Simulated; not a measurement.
```
Ti Os
1.0
     2.95648    0.00000    0.00000
     0.00000    2.95648    0.00000
     0.00000    0.00000    2.95648
Ti Os
1 1
Direct
  0.50000 0.50000 0.50000
  0.00000 0.00000 0.00000
```

Space group Pm-3m; computed pressure about 28 GPa in this cell; computed without spin polarisation.

Method: DFT LDA, scalar-relativistic, plane waves, PAW.

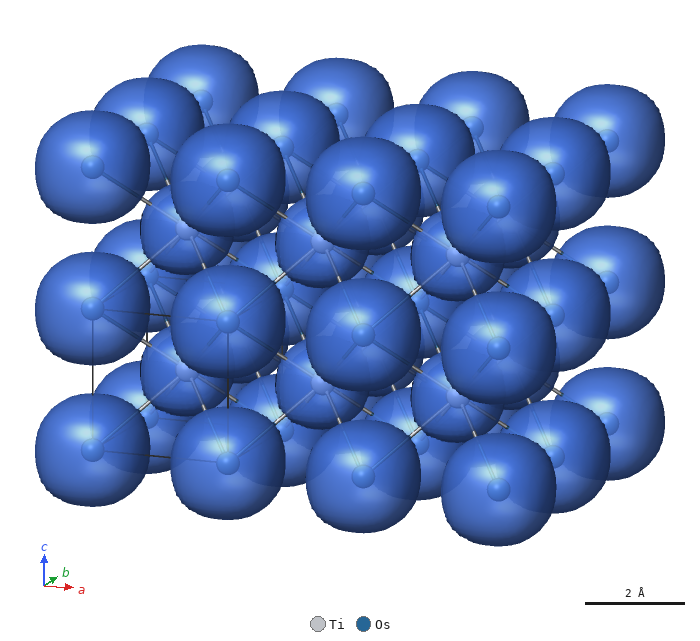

TiOs. Isosurface of the valence pseudo-density at 0.5 e/Å³ (blue), seen slightly off an axis. Sticks mark near contacts.

Core electrons are frozen (PAW), and the valence fields are smoothed inside the atomic spheres.

Q: How is the density connected at this value?

A: At this value the density breaks into separate islands; it holds about 80 % of the electrons treated as valence (semicore included). It bridges none of the near contacts. It is pinched off along the shortest Ti–Os (2.56 Å) contacts. On the grid the lowest density along these lines, outside the cores, is 0.41 e/Å³ (Ti–Os, 2.56 Å).

Q: Does the calculation give a band gap?

A: It has no gap at the Fermi level at this level of theory.

Run time: the LDA single point behind this (2 atoms in its input) took 12 s (wall time) on one thread of Arm Neoverse N1, with a peak memory of 0.37 GiB. Launch command: `dft run input.yaml --threads 1 --pin off --max-ram 2048MiB --backend cpu --events-out ev --progress --plain --runs-dir out`. The host was shared with other jobs. The program was a development build.
